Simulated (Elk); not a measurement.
**SmP: optical-spectrum calculation (part 1 of 2)**

- system: SmP (Fm-3m, 2 atoms in the cell)
- method: DFT, PBE, all-electron APW+lo, Dirac cores, scalar-relativistic bands with second-variational spin-orbit coupling (Elk 11.2.3 (patched build))

The structure derives from an entry of the Crystallography Open Database. It belongs to a series of runs on one base structure; here: spin-orbit coupling with moments along z; Kerr spectrum broadened by 0.3 eV, Elk.

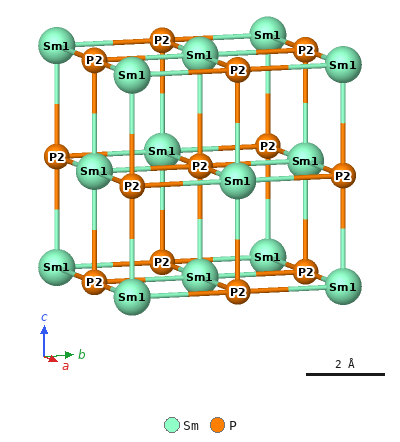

The input geometry (ball-and-stick view of the cell 4 times as large as that of the calculation, set on its symmetry axes, seen slightly off an axis; atoms are numbered from 1 in the order of the input). Near neighbours in the crystal (not all of them lie inside the picture): Sm has 6 P at 2.88 Å; P has 6 Sm at 2.88 Å.

The input (elk.in)
```
tasks
  0
  15

xctype
  20

rgkmax
  7.5

gmaxvr
  14.0

lmaxapw
  9

lmaxo
  7

lmaxi
  2

nrmtscf
  1.5

nempty
  14

epspot
  1e-06

epsengy
  1e-05

maxscl
  160

lradstp
  4

swidth
  0.0011025

reducebf
  0.5

spinpol
  .true.

cmagz
  .true.

spinorb
  .true.

sppath
  './'

avec
  0.00000000000 5.44241123892 5.44241123892
  5.44241123892 0.00000000000 5.44241123892
  5.44241123892 5.44241123892 0.00000000000

atoms
  2
  'Sm.in'
  1
  0.000000000000 0.000000000000 0.000000000000   0.00000 0.00000 -0.50000
  'P.in'
  1
  0.500000000000 0.500000000000 0.500000000000   0.00000 0.00000 0.50000

ngridk
  8 8 8

wplot
  90 100 1
  0 0.33
```

Species file Sm.in
```
 'Sm'                                       : spsymb
 'samarium'                                 : spname
  -62.0000                                  : spzn
   274089.5128                              : spmass
  0.254000E-06    2.8000    54.6992    700    : rminsp, rmt, rmaxsp, nrmt
  20                                        : nstsp
   1   0   1   2.00000  T                   : nsp, lsp, ksp, occsp, spcore
   2   0   1   2.00000  T
   2   1   1   2.00000  T
   2   1   2   4.00000  T
   3   0   1   2.00000  T
   3   1   1   2.00000  T
   3   1   2   4.00000  T
   3   2   2   4.00000  T
   3   2   3   6.00000  T
   4   0   1   2.00000  T
   4   1   1   2.00000  T
   4   1   2   4.00000  T
   4   2   2   4.00000  T
   4   2   3   6.00000  T
   4   3   3   3.00000  F
   4   3   4   3.00000  F
   5   0   1   2.00000  F
   5   1   1   2.00000  F
   5   1   2   4.00000  F
   6   0   1   2.00000  F
   1                                        : apword
    0.1500   0  F                           : apwe0, apwdm, apwve
   0                                        : nlx
   7                                        : nlorb
   0   2                                    : lorbl, lorbord
    0.1500   0  F                           : lorbe0, lorbdm, lorbve
    0.1500   1  F
   1   2                                    : lorbl, lorbord
    0.1500   0  F                           : lorbe0, lorbdm, lorbve
    0.1500   1  F
   2   2                                    : lorbl, lorbord
    0.1500   0  F                           : lorbe0, lorbdm, lorbve
    0.1500   1  F
   3   2                                    : lorbl, lorbord
    0.1500   0  F                           : lorbe0, lorbdm, lorbve
    0.1500   1  F
   3   2                                    : lorbl, lorbord
    0.1500   0  F                           : lorbe0, lorbdm, lorbve
   -0.0883   0  T
   0   2                                    : lorbl, lorbord
    0.1500   0  F                           : lorbe0, lorbdm, lorbve
   -1.5919   0  T
   1   2                                    : lorbl, lorbord
    0.1500   0  F                           : lorbe0, lorbdm, lorbve
   -0.8177   0  T
```

Species file P.in
```
 'P'                                        : spsymb
 'phosphorus'                               : spname
  -15.0000                                  : spzn
   56461.71230                              : spmass
  0.516398E-06    2.2000    39.7177    400    : rminsp, rmt, rmaxsp, nrmt
   7                                        : nstsp
   1   0   1   2.00000  T                   : nsp, lsp, ksp, occsp, spcore
   2   0   1   2.00000  T
   2   1   1   2.00000  T
   2   1   2   4.00000  T
   3   0   1   2.00000  F
   3   1   1   1.00000  F
   3   1   2   2.00000  F
   1                                        : apword
    0.1500   0  F                           : apwe0, apwdm, apwve
   0                                        : nlx
  4    : nlorb
   0   2                                    : lorbl, lorbord
    0.1500   0  F                           : lorbe0, lorbdm, lorbve
    0.1500   1  F
   1   2                                    : lorbl, lorbord
    0.1500   0  F                           : lorbe0, lorbdm, lorbve
    0.1500   1  F
   0   2                                    : lorbl, lorbord
    0.1500   0  F                           : lorbe0, lorbdm, lorbve
   -0.5151   0  T
   2   2
    0.3000   0  F
    0.3000   1  F
```

Machine: 2 threads of Intel Xeon (Sapphire Rapids), 16 GiB of memory available, shared host.

Launch command:
```bash
OMP_NUM_THREADS=2 elk
```

Standard output
```
┌─────────────────────────────────┐
│ Elk code version 11.2.3 started │
└─────────────────────────────────┘

Info(readinput): the functional depends on the density's gradient
 twice the muffin-tin radial points are taken where nrmtscf is not given

┌──────────────────┐
│ Current task : 0 │
└──────────────────┘

Warning(chksvso): spin-orbit splittings by the second variation are low, by 9 per cent in xenon's
 p shell and 22 in radon's: local-orbitals by j (lorbdm 7 and 8, zora) mend levels alone

Warning(gndstate): core states of species 2 leak from the muffin-tin :   0.3129935660E-03

┌───────────────────┐
│ Current task : 15 │
└───────────────────┘

Warning(chksvso): spin-orbit splittings by the second variation are low, by 9 per cent in xenon's
 p shell and 22 in radon's: local-orbitals by j (lorbdm 7 and 8, zora) mend levels alone

Info(writelsj):
 muffin-tin L, S and J expectation values written to LSJ.OUT

┌──────────────────┐
│ Elk code stopped │
└──────────────────┘
--- run 2 ---

┌─────────────────────────────────┐
│ Elk code version 11.2.3 started │
└─────────────────────────────────┘

Info(readinput): the functional depends on the density's gradient
 twice the muffin-tin radial points are taken where nrmtscf is not given

┌──────────────────┐
│ Current task : 1 │
└──────────────────┘

Warning(chksvso): spin-orbit splittings by the second variation are low, by 9 per cent in xenon's
 p shell and 22 in radon's: local-orbitals by j (lorbdm 7 and 8, zora) mend levels alone

Warning(gndstate): core states of species 2 leak from the muffin-tin :   0.3130007801E-03

┌───────────────────┐
│ Current task : 15 │
└───────────────────┘

Warning(chksvso): spin-orbit splittings by the second variation are low, by 9 per cent in xenon's
 p shell and 22 in radon's: local-orbitals by j (lorbdm 7 and 8, zora) mend levels alone

Info(writelsj):
 muffin-tin L, S and J expectation values written to LSJ.OUT

┌────────────────────┐
│ Current task : 120 │
└────────────────────┘

Warning(chksvso): spin-orbit splittings by the second variation are low, by 9 per cent in xenon's
 p shell and 22 in radon's: local-orbitals by j (lorbdm 7 and 8, zora) mend levels alone

Info(writepmat):
 momentum matrix elements written to file PMAT.OUT

┌──────────────────┐
│ Elk code stopped │
└──────────────────┘
--- run 3 ---

┌─────────────────────────────────┐
│ Elk code version 11.2.3 started │
└─────────────────────────────────┘

Info(readinput): the functional depends on the density's gradient
 twice the muffin-tin radial points are taken where nrmtscf is not given

┌────────────────────┐
│ Current task : 122 │
└────────────────────┘

Warning(chksvso): spin-orbit splittings by the second variation are low, by 9 per cent in xenon's
 p shell and 22 in radon's: local-orbitals by j (lorbdm 7 and 8, zora) mend levels alone

Info(dielectric):
 dielectric tensor written to EPSILON_ij.OUT
 optical conductivity written to SIGMA_ij.OUT
 plasma frequency written to PLASMA_ij.OUT
 for components
  i = 1, j = 1
  i = 1, j = 2

Info(moke):
 complex Kerr angle in degrees written to KERR.OUT

┌──────────────────┐
│ Elk code stopped │
└──────────────────┘
```

INFO.OUT (set-up, first and last loops)
```
┌─────────────────────────┐
│ Elk code version 11.2.3 │
└─────────────────────────┘

All units are atomic (Hartree, Bohr, etc.)

┌──────────────────────────────────────────┐
│ Ground-state run resuming from STATE.OUT │
└──────────────────────────────────────────┘

Lattice vectors :
   0.000000000       5.442411239       5.442411239
   5.442411239       0.000000000       5.442411239
   5.442411239       5.442411239       0.000000000

Reciprocal lattice vectors :
 -0.5772427910      0.5772427910      0.5772427910
  0.5772427910     -0.5772427910      0.5772427910
  0.5772427910      0.5772427910     -0.5772427910

Unit cell volume      :    322.4067012
Brillouin zone volume :   0.7693705264

Muffin-tin inner radius fraction :   0.1000000000E-01

Nuclei treated as point charges

Species : 1 (Sm)
 parameters loaded from : Sm.in
 name : samarium
 nuclear charge    :   -62.00000000
 electronic charge :    62.00000000
 atomic mass :    274089.5128
 muffin-tin radius :    2.800000000
 number of radial points in muffin-tin :   1049
 inner part over the whole radius :   0.9744556386E-02
 number on inner part of muffin-tin    :    757
 approximate nuclear radius :   0.9496109131E-04
 number of mesh points to nuclear radius :    400
 atomic positions (lattice), magnetic fields (Cartesian) :
  1 :   0.00000000  0.00000000  0.00000000    0.00000000  0.00000000  0.00000000

Species : 2 (P)
 parameters loaded from : P.in
 name : phosphorus
 nuclear charge    :   -15.00000000
 electronic charge :    15.00000000
 atomic mass :    56461.71230
 muffin-tin radius :    2.200000000
 number of radial points in muffin-tin :    597
 inner part over the whole radius :   0.9779428352E-02
 number on inner part of muffin-tin    :    421
 approximate nuclear radius :   0.6081821256E-04
 number of mesh points to nuclear radius :    198
 atomic positions (lattice), magnetic fields (Cartesian) :
  1 :   0.50000000  0.50000000  0.50000000    0.00000000  0.00000000  0.00000000

Total number of atoms per unit cell :    2
Total muffin-tin volume :    136.5545607
 ratio of muffin-tin to unit cell volume :   0.4235475260

Spin treatment :
 spin-polarised
 spin-orbit coupling
 global magnetic field (Cartesian) :    0.000000000       0.000000000       0.000000000
 collinear magnetisation in z-direction

Number of Bravais lattice symmetries :   48
Number of crystal symmetries         :    8
Crystal has inversion symmetry
Real symmetric eigensolver will be used

k-point grid :     11    11    11
k-point offset :    0.000000000       0.000000000       0.000000000
k-point set is reduced with full crystal symmetry group
Total number of k-points :      186

Muffin-tin radius times maximum |G+k| :    7.500000000
 using average radius
Maximum |G+k| for APW functions       :    3.000000000
Maximum (1/2)|G+k|²                   :    4.500000000
Maximum |G| for potential and density :    14.00000000
Constant for pseudocharge density :   10
 order of it for each species :   17  17
 order of it for pair densities of each species (exact exchange by exxq0 0: 18) :   14   8
Radial integration step length :    4

G-vector grid sizes :     35    35    35
Number of G-vectors :    15065

Maximum angular momentum used for
 APW functions            :    9
 outer part of muffin-tin :    7
 inner part of muffin-tin :    2

Total nuclear charge    :   -77.00000000
Total core charge       :    56.00000000
Total valence charge    :    21.00000000
Total excess charge     :    0.000000000
Total electronic charge :    77.00000000

Effective Wigner radius, rₛ :   0.9998654810

Number of empty states         :     28
Total number of valence states :     78
Total number of core states    :     56

Third-order local-orbitals added for an l without core states : T
Total number of local-orbitals :     49

Exchange-correlation functional :     20     0     0
 Perdew-Burke-Ernzerhof, Phys. Rev. Lett. 77, 3865 (1996)
 gradient requirement :    1
 generalised gradient approximation (GGA)

Smearing type :    3
 Fermi-Dirac
Smearing width :   0.1102500000E-02
Effective electronic temperature (K) :    348.1419648

Mixing type :    3
 Broyden mixing, J. Phys. A: Math. Gen. 17, L317 (1984)

Potential read in from STATE.OUT

┌──────────────────────────────┐
│ Self-consistent loop started │
└──────────────────────────────┘

┌─────────────────┐
│ Loop number : 1 │
└─────────────────┘

Energies :
 Fermi                       :     0.23402492296314
 sum of occupied eigenvalues :     -6617.9277408433
 electron kinetic            :      11657.930093894
 core electron kinetic       :      11493.088837084
 Coulomb                     :     -22175.069831693
 Coulomb potential           :     -17936.684361932
 nuclear-nuclear             :     -950.07093537458
 electron-nuclear            :     -24529.822200250
 Hartree                     :      3304.8233039310
 Madelung                    :     -13206.727650727
 xc potential                :     -338.80044364623
 xc effective B-field        :    -0.37294484643134
 external B-field            :      0.0000000000000
 exchange                    :     -255.73778533372
 correlation                 :     -4.0954294706763
 electron entropic           :    -0.86356851545966E-03
 total energy                :     -10776.973816173
 (external B-field energy excluded from total)

Charges :
 core                        :    56.00000000
 valence                     :    21.00000000
 interstitial                :    3.556623673
 muffin-tins (core leakage)
  species : 1 (Sm)
   atom 1                    :    60.06341579     (  0.2404123746E-04)
  species : 2 (P)
   atom 1                    :    13.37996054     (  0.3129935653E-03)
 total in muffin-tins        :    73.44337633
 total calculated charge     :    76.99907996
 total charge                :    77.00000000
 error                       :   0.9200429575E-03

Moments :
 interstitial                :   0.2490977922E-02
 muffin-tins
  species : 1 (Sm)
   atom 1                    :    5.264663579
  species : 2 (P)
   atom 1                    :  -0.1962111938
 total in muffin-tins        :    5.068452385
 total moment                :    5.070943363

┌─────────────────┐
│ Loop number : 2 │
└─────────────────┘
```

Run time: the Elk run behind this (2 atoms in its input) took 3.5 min (wall time) on 2 threads of Intel Xeon Platinum 8488C (Sapphire Rapids). The machine was shared with other jobs, which can slow a run.
